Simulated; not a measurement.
# Ga2AsP: a changed input and its effect

System: Ga2AsP (4 atoms in the cell).
Method of run A: DFT PBEsol, scalar-relativistic, plane waves, PAW, no spin polarisation.

The structure derives from a Materials Project entry. Text and figures count atoms from 1; the logs count them from 0 in places.

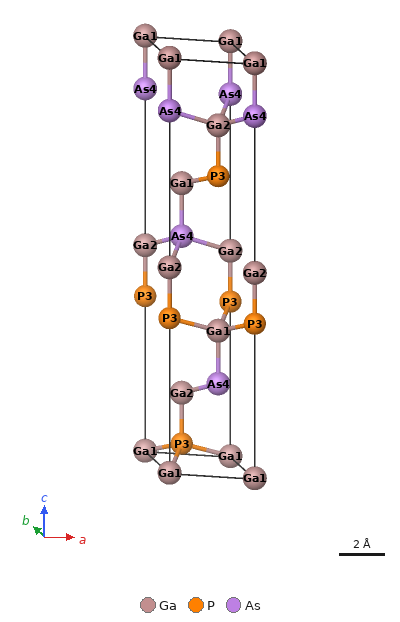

**Figure 1.** The structure as given in the input (ball-and-stick view of the cell 3 times as large as that of the calculation, set on its symmetry axes, seen slightly off an axis; atoms are numbered from 1 in the order of the input). An atom can appear more than once, as a periodic image.

## Input, run A
```yaml
crystal:
  lattice:
    - [1.965109438, 1.134556463, 6.4172648725]
    - [-1.965109438, 1.134556463, 6.4172648725]
    - [0.0, -2.2691129261, 6.4172648725]
  atoms:
    - { symbol: Ga, position: [0.9975557, 0.9975557, 0.9975557] }
    - { symbol: Ga, position: [0.50249104, 0.50249104, 0.50249104] }
    - { symbol: P, position: [0.62501978, 0.62501978, 0.62501978] }
    - { symbol: As, position: [0.12493347, 0.12493347, 0.12493347] }
basis:
  ecutwfc: 200
kpoints:
  mp_grid: { grid: [12, 12, 12] }
hamiltonian:
  xc: pbesol
scf:
  occupations: { method: gaussian, width: 0.02 }
output:
  forces: true
  stress: true
  eigenvalues: true
```

Command:
```bash
dft run input.yaml --threads 1 --pin off --max-ram 2560MiB --backend cpu --events-out ev --progress --plain --runs-dir out
```

Hardware: 1 thread of Intel Xeon @ 2.50GHz (Skylake/Cascade Lake), 189 GiB of memory available, shared host.

## Output, shortened to warnings, some set-up lines, iterations and results (run A)
```
Warning: basis.ecutwfc = 200 eV is below the records' recommended 420 eV, and the density's cutoff is lower with it unless basis.ecutrho_ratio is high enough to keep the records' density cutoff: compare with a run at a higher cutoff
Basis set: ecut = 200 eV, 555 PW (Γ), FFT grids on a1−a3, a2−a3, a3, exchange–correlation on 40×40×64 points (8 copies of the dense FFT grid, shifted against one another)
Symmetry: 6 space group operations
k-points: 189 of 1728 (time reversal used)
Initial density: superposition of atomic densities (neutral atoms: chi_scale 0, normalization atom), corrected by the library's trained network
[...]
SCF iter   1: F=—  HF=-13024.773037 eV  |F-HF|=—  |Δ(HF+E_count)|=         —  Δρ=5.04e-2  dr2=9.44e-1  ethr=1.77e-3  ⟨swp⟩=5.6  Hψ=21111  notcnv=0
SCF iter   2: F=—  HF=-13019.502811 eV  |F-HF|=—  |Δ(HF+E_count)|=    5.27e0  Δρ=1.49e-2  dr2=2.06e-1  ethr=1.77e-3  ⟨swp⟩=3.5  Hψ=14016  notcnv=0  defer=189
SCF iter   3: F=—  HF=-13019.291255 eV  |F-HF|=—  |Δ(HF+E_count)|=   2.12e-1  Δρ=1.18e-2  dr2=8.13e-2  ethr=4.49e-4  ⟨swp⟩=2.1  Hψ=10267  notcnv=0
SCF iter   4: F=—  HF=-13019.255930 eV  |F-HF|=—  |Δ(HF+E_count)|=   3.53e-2  Δρ=1.94e-3  dr2=3.04e-3  ethr=1.77e-4  ⟨swp⟩=2.1  Hψ=6669  notcnv=0
SCF iter   5: F=—  HF=-13019.254407 eV  |F-HF|=—  |Δ(HF+E_count)|=   1.52e-3  Δρ=4.41e-4  dr2=1.20e-4  ethr=6.60e-6  ⟨swp⟩=2.0  Hψ=9245  notcnv=0
SCF iter   6: F=—  HF=-13019.254459 eV  |F-HF|=—  |Δ(HF+E_count)|=   5.19e-5  Δρ=1.19e-4  dr2=1.29e-5  ethr=2.60e-7  ⟨swp⟩=2.0  Hψ=9450  notcnv=0
SCF iter   7: F=—  HF=-13019.254481 eV  |F-HF|=—  |Δ(HF+E_count)|=   2.12e-5  Δρ=3.05e-5  dr2=7.08e-7  ethr=2.81e-8  ⟨swp⟩=2.0  Hψ=9455  notcnv=0
SCF iter   8: F=-13019.254481 eV  HF=-13019.254481 eV  |F-HF|=1.26e-8  |Δ(HF+E_count)|=   3.19e-8  Δρ=6.68e-6  dr2=7.45e-8  ethr=2.17e-10  ⟨swp⟩=6.2  Hψ=20259  notcnv=0
SCF 1 converged in 8 iterations: F = -13019.254481 eV  dr2 = 7.45e-8
SCF converged after 8 iterations
Free energy (F): -13019.254481 eV
Harris-Foulkes:  -13019.254481 eV  (|F-HF|=1.26e-8)
Internal energy: -13019.254481 eV  (E = F + TS)
E sigma→0 (E₀):  -13019.254481 eV
Fermi energy:    7.868894 eV
--- Per-component energies (eV) ---
  E_band       = -504.085026
  E_kinetic    = 426.271539
  E_local      = -6410.199398  (includes V_loc(G=0)·N_el)
  E_nonlocal   = 347.138943
  E_hartree    = 3138.128788
  E_xc         = -278.923595
  E_vxc        = -258.704076  (∫ρ·V_xc dr)
  E_paw        = -6370.135769  (= ΣΔE_a)
  E_vpaw       = -884.743795  (= ΣTr[D̂ρ^β])
  E_aug_tail   = -0.099751  (compensation charges beyond the density's cutoff)
  E_ewald      = -3874.173718
  E_core_change = 2.738480  (= ΣΔE_core)
  E_smearing   = -0.000000  (= −TS)
  E_closure    = -0.000000  (closes the sum)
  Σ components = -13019.254481   (vs F -13019.254481, Δ=0.00e0)
--- Forces (eV/Å), atoms counted from 1 ---
  atom   1  Ga     0.00000000    -0.00000000     0.02026796
  atom   2  Ga     0.00000000     0.00000000    -0.02355271
  atom   3  P      0.00000000    -0.00000000     0.06039902
  atom   4  As     0.00000000     0.00000000    -0.05712713
  max |Σ_I F_I| component: 1.29e-5 eV/Å
--- Stress (GPa, compression-positive) ---
       -1.738759       0.000000       0.000000
        0.000000      -1.738759       0.000000
        0.000000       0.000000      -1.795279
  P = ⅓ Tr σ = -1.7576 GPa (-17.576 kbar)
```

For run B the input was changed thus:
```diff
-    - [1.965109438, 1.134556463, 6.4172648725]
-    - [-1.965109438, 1.134556463, 6.4172648725]
-    - [0.0, -2.2691129261, 6.4172648725]
+    - [1.9829349288, 1.2774844845, 6.4997209935]
+    - [-1.8971794053, 1.2787655441, 6.473234254]
+    - [0.0439871919, -2.1509771236, 6.4148263824]
-    - { symbol: Ga, position: [0.9975557, 0.9975557, 0.9975557] }
-    - { symbol: Ga, position: [0.50249104, 0.50249104, 0.50249104] }
-    - { symbol: P, position: [0.62501978, 0.62501978, 0.62501978] }
-    - { symbol: As, position: [0.12493347, 0.12493347, 0.12493347] }
+    - { symbol: Ga, position: [0.998463314, 0.9526134614, 1.0242669286] }
+    - { symbol: Ga, position: [0.5104861447, 0.5491568022, 0.4380316198] }
+    - { symbol: P, position: [0.6181037152, 0.6309053405, 0.6333449578] }
+    - { symbol: As, position: [0.1173726837, 0.1287457467, 0.1255188201] }
-  mp_grid: { grid: [12, 12, 12] }
+  mp_grid: { grid: [8, 8, 8] }
```

Predict how the results change.

With the same functional and potentials, run B lies 130.2 meV per atom higher (other lines of the input change too). The gap on the mesh goes from 0.82 to 0.48 eV. The pressure goes from −1.76 to 2.09 GPa. The largest force goes from 0.060 to 2.570 eV/Å. The volume per atom goes from 21.46 to 21.49 Å³. The number of SCF iterations is the same. The irreducible k-points go from 189 to 260. The plane waves at Γ go from 555 to 559. On the same kind of shared host run B took about 1.6 times as long.

## Output, shortened to warnings, some set-up lines, iterations and results (run B)
```
Warning: basis.ecutwfc = 200 eV is below the records' recommended 420 eV, and the density's cutoff is lower with it unless basis.ecutrho_ratio is high enough to keep the records' density cutoff: compare with a run at a higher cutoff
Basis set: ecut = 200 eV, 559 PW (Γ), FFT grids on a1−a2, a1−a3, a3, exchange–correlation on 36×40×64 points (8 copies of the dense FFT grid, shifted against one another)
Symmetry: 1 space group operations
k-points: 260 of 512 (time reversal used)
Initial density: superposition of atomic densities (neutral atoms: chi_scale 0, normalization atom), corrected by the library's trained network
[...]
SCF iter   1: F=—  HF=-13024.235665 eV  |F-HF|=—  |Δ(HF+E_count)|=         —  Δρ=5.03e-2  dr2=9.42e-1  ethr=1.77e-3  ⟨swp⟩=5.6  Hψ=28994  notcnv=0
SCF iter   2: F=—  HF=-13018.980158 eV  |F-HF|=—  |Δ(HF+E_count)|=    5.26e0  Δρ=1.50e-2  dr2=2.07e-1  ethr=1.77e-3  ⟨swp⟩=3.6  Hψ=19251  notcnv=0  defer=260
SCF iter   3: F=—  HF=-13018.771442 eV  |F-HF|=—  |Δ(HF+E_count)|=   2.09e-1  Δρ=1.18e-2  dr2=8.24e-2  ethr=4.50e-4  ⟨swp⟩=2.1  Hψ=14100  notcnv=0  defer=260
SCF iter   4: F=—  HF=-13018.735060 eV  |F-HF|=—  |Δ(HF+E_count)|=   3.64e-2  Δρ=1.92e-3  dr2=3.04e-3  ethr=1.79e-4  ⟨swp⟩=2.1  Hψ=9422  notcnv=0
SCF iter   5: F=—  HF=-13018.733509 eV  |F-HF|=—  |Δ(HF+E_count)|=   1.55e-3  Δρ=4.40e-4  dr2=1.32e-4  ethr=6.61e-6  ⟨swp⟩=2.0  Hψ=12707  notcnv=0
SCF iter   6: F=—  HF=-13018.733541 eV  |F-HF|=—  |Δ(HF+E_count)|=   3.19e-5  Δρ=1.29e-4  dr2=1.51e-5  ethr=2.87e-7  ⟨swp⟩=2.0  Hψ=13000  notcnv=0
SCF iter   7: F=—  HF=-13018.733604 eV  |F-HF|=—  |Δ(HF+E_count)|=   6.25e-5  Δρ=3.16e-5  dr2=8.60e-7  ethr=3.29e-8  ⟨swp⟩=2.3  Hψ=12300  notcnv=0
SCF iter   8: F=-13018.733604 eV  HF=-13018.733604 eV  |F-HF|=8.45e-9  |Δ(HF+E_count)|=   1.03e-7  Δρ=8.12e-6  dr2=9.67e-8  ethr=2.17e-10  ⟨swp⟩=6.1  Hψ=28918  notcnv=0
SCF 1 converged in 8 iterations: F = -13018.733604 eV  dr2 = 9.67e-8
SCF converged after 8 iterations
Free energy (F): -13018.733604 eV
Harris-Foulkes:  -13018.733604 eV  (|F-HF|=8.45e-9)
Internal energy: -13018.733604 eV  (E = F + TS)
E sigma→0 (E₀):  -13018.733604 eV
Fermi energy:    8.027335 eV
--- Per-component energies (eV) ---
  E_band       = -505.811279
  E_kinetic    = 426.973191
  E_local      = -6425.419493  (includes V_loc(G=0)·N_el)
  E_nonlocal   = 346.594638
  E_hartree    = 3144.107965
  E_xc         = -279.301805
  E_vxc        = -259.140972  (∫ρ·V_xc dr)
  E_paw        = -6369.202869  (= ΣΔE_a)
  E_vpaw       = -882.930663  (= ΣTr[D̂ρ^β])
  E_aug_tail   = -0.093919  (compensation charges beyond the density's cutoff)
  E_ewald      = -3865.129792
  E_core_change = 2.738480  (= ΣΔE_core)
  E_smearing   = -0.000000  (= −TS)
  E_closure    = 0.000000  (closes the sum)
  Σ components = -13018.733604   (vs F -13018.733604, Δ=0.00e0)
--- Forces (eV/Å), atoms counted from 1 ---
  atom   1  Ga    -1.27640353     0.46154983     1.05110686
  atom   2  Ga     0.87539392    -1.98855054     1.37205789
  atom   3  P      1.20083668    -0.36099529    -1.27912228
  atom   4  As    -0.79982285     1.88799906    -1.14404057
  max |Σ_I F_I| component: 4.22e-6 eV/Å
--- Stress (GPa, compression-positive) ---
        7.900415       0.481544      -0.110755
        0.481544       1.271629      -2.823403
       -0.110756      -2.823403      -2.909084
  P = ⅓ Tr σ = 2.0877 GPa (20.877 kbar)
```

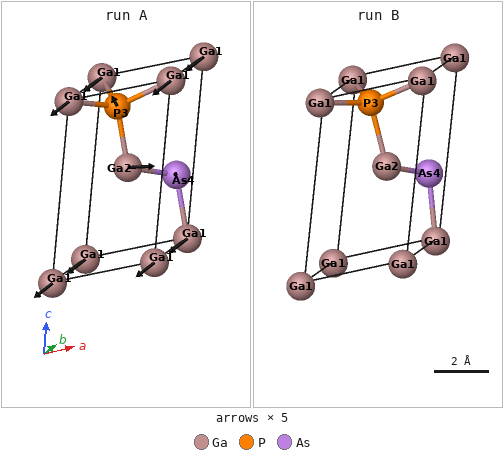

**Figure 2.** The two input geometries at one scale (ball-and-stick view of the reduced cell, seen slightly off an axis). The black arrows on the first give the shifts of the atoms relative to the cell, with their mean removed, magnified 5 times. Ga2 moves most relative to the cell: 0.20 Å. By element the largest moves are Ga 0.20 Å, P 0.09 Å, As 0.03 Å. (The mean shift of all atoms is removed.) The volume changes by +0.1 %, with a 3.930 → 3.941 Å (+0.3 %), b 3.930 → 3.880 Å (−1.3 %), c 6.807 → 6.866 Å (+0.9 %), α 73.2° → 74.3°, β 73.2° → 71.8°, γ 60.0° → 60.5°. Among the contacts that change: Ga2–As4 2.424 → 2.664 Å, Ga2–P3 2.359 → 2.489 Å, Ga1–P3 2.391 → 2.264 Å, Ga1–As4 2.452 → 2.569 Å.

## The two runs side by side

| quantity | run A | run B |
| --- | --- | --- |
| outcome | converged | converged |
| free energy per atom (eV) | −3254.8136 | −3254.6834 |
| gap on the mesh (eV) | 0.82 | 0.48 |
| pressure (GPa) | −1.76 | 2.09 |
| volume per atom (Å³) | 21.46 | 21.49 |
| largest force (eV/Å) | 0.060 | 2.570 |
| SCF iterations | 8 | 8 |
| irreducible k-points | 189 | 260 |
| plane waves at Γ | 555 | 559 |
| wall time (shared host) | 35 s | 55 s |

For both runs: Warnings: the cutoff is below the recommended one.
